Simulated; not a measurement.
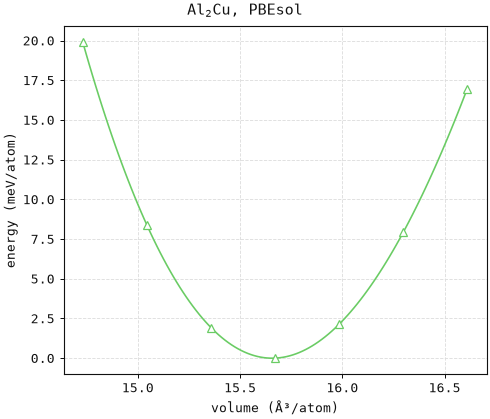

The plot gives the computed energy against volume for Al₂Cu, space group I4/mmm (No. 139).

Starting cell:
```
Cu Al
1.0
    -2.03034    2.03034    2.85109
     2.03034   -2.03034    2.85109
     2.03034    2.03034   -2.85109
Cu Al
1 2
Direct
  0.50000 0.50000 0.00000
  0.25000 0.75000 0.50000
  0.75000 0.25000 0.50000
```

Method: plane-wave DFT, no spin polarisation; energies at scaled volumes of the given cell, shape and fractions fixed, counted from the fit's minimum, third-order Birch-Murnaghan fit. Level: PBEsol.

- k mesh: 9×9×9
- occupations: Fermi–Dirac
- smearing width: 0.05 eV
- potentials: built-in PAW
- wave cutoff: 420 eV
- density cutoff: 1680 eV

From this curve and the settings, what does the calculation give for the pressure at the same points?

The pressure falls from 7.27 GPa at volume 14.73 Å³/atom to −5.40 GPa at 16.61 Å³/atom, and changes sign near 15.66 Å³/atom.

```json
{"volume (Å³/atom)": "14.73", "pressure (GPa)": "7.27"}
{"volume (Å³/atom)": "15.04", "pressure (GPa)": "4.55"}
{"volume (Å³/atom)": "15.36", "pressure (GPa)": "2.10"}
{"volume (Å³/atom)": "15.67", "pressure (GPa)": "-0.09"}
{"volume (Å³/atom)": "15.98", "pressure (GPa)": "-2.06"}
{"volume (Å³/atom)": "16.30", "pressure (GPa)": "-3.82"}
{"volume (Å³/atom)": "16.61", "pressure (GPa)": "-5.40"}
```

Keep in mind: shape and atomic fractions are frozen while scaling, which makes layered, chain and framework solids too stiff.

Time and hardware: a run of the PBEsol equation of state behind this (3 atoms in its input) took 19 s of wall time on one thread of Intel Xeon at 2.3 GHz. The host was shared, and the program was a development build.
